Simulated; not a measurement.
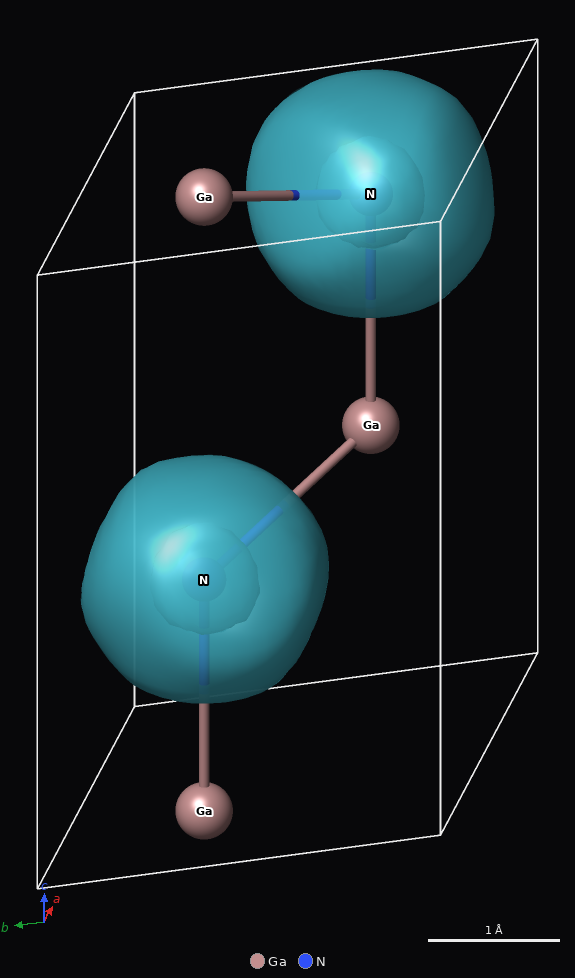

*GaN. Isosurface of the ELF at 0.65 (cyan), seen at an oblique angle. Only the valence region is drawn (cores and ρ < 0.01 e/Å³ removed). Sticks mark near contacts.*

Space group P6₃mc; a cell that goes back to a database of computed crystals (as listed there, or changed since), not necessarily the ambient phase.

Method: DFT PBE, scalar-relativistic, plane waves, PAW.

In a PAW calculation such maps are meaningful between the atoms, not at the nuclei.

**Identify the bonds, lone pairs and shells in this picture.**

The surface consists of two regions wrapped around N (the valence shell of each), counted in one cell of 4 atoms. Regions shared between cells count once. Along the contacts the grid gives the following. Ga–N (1.97 Å): the ELF peaks at about 0.85 in the valence shell of N, 0.7 Å from its nucleus, and is about 0.45 at the midpoint.

**Does the calculation give a band gap?**

It is gapped, with a Kohn–Sham gap of 1.7 eV on the k-point mesh, an upper bound to the gap of this method.

The PBE cell relaxation behind this (4 atoms in its input) took 6.3 s of wall time on 8 threads of Arm Neoverse V1, with a peak memory of 0.47 GiB. The command was `dft run input.yaml --threads 8 --pin off --max-ram 16384MiB --backend cpu --events-out ev --progress --plain --runs-dir out`. The host was shared with other jobs. The program was a development build.
